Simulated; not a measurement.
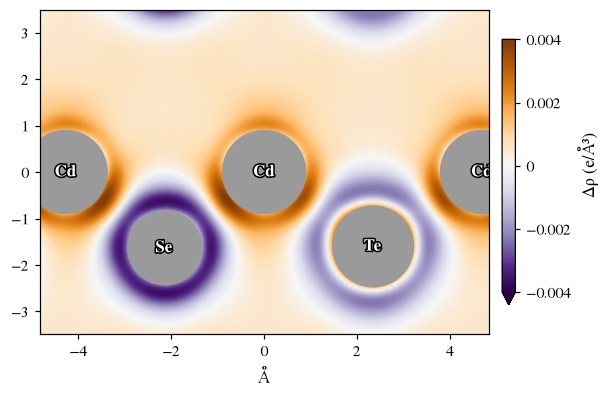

Cd4TeSe3: difference of two self-consistent densities at the same geometry, ρ(PBEsol) − ρ(PBE), on the (100) plane of the conventional cell. Grey discs cover the cores, where the PAW densities can't be compared. Cores are masked to 0.9 Å (Cd), 0.9 Å (Te) and 0.8 Å (Se).

Space group Pmm2. Spin-orbit coupling, left out here, splits and shifts the levels of such heavy elements, by tenths of an eV up to several eV. The cell comes from a database of computed structures, not from a measurement.

Both runs: unnamed code, scalar-relativistic, plane waves and PAW, same cutoff, k-points and PAW files (made with PBE).

How does the change of level move the electrons?

Answer. Against PBE, and outside the masked cores, the largest gain, 0.004 e/Å³, lies 1.0 Å from a cadmium nucleus and 1.7 Å from a selenium one, and the largest loss, 0.004 e/Å³, lies 1.0 Å from a selenium nucleus. Bader charges are Cd +0.62 to +0.73, Te −0.52 and Se −0.73 e with PBE and Cd +0.59 to +0.70, Te −0.49 and Se −0.70 e with PBEsol. At this volume the pressure is 0 GPa with PBE and −3 GPa with PBEsol. The gap on the mesh is 0.35 eV with PBE and 0.23 eV with PBEsol.

Run times: 52 s (PBEsol) and 62 s (base cell), on 2 threads of Arm Neoverse V2, with other jobs on the host.
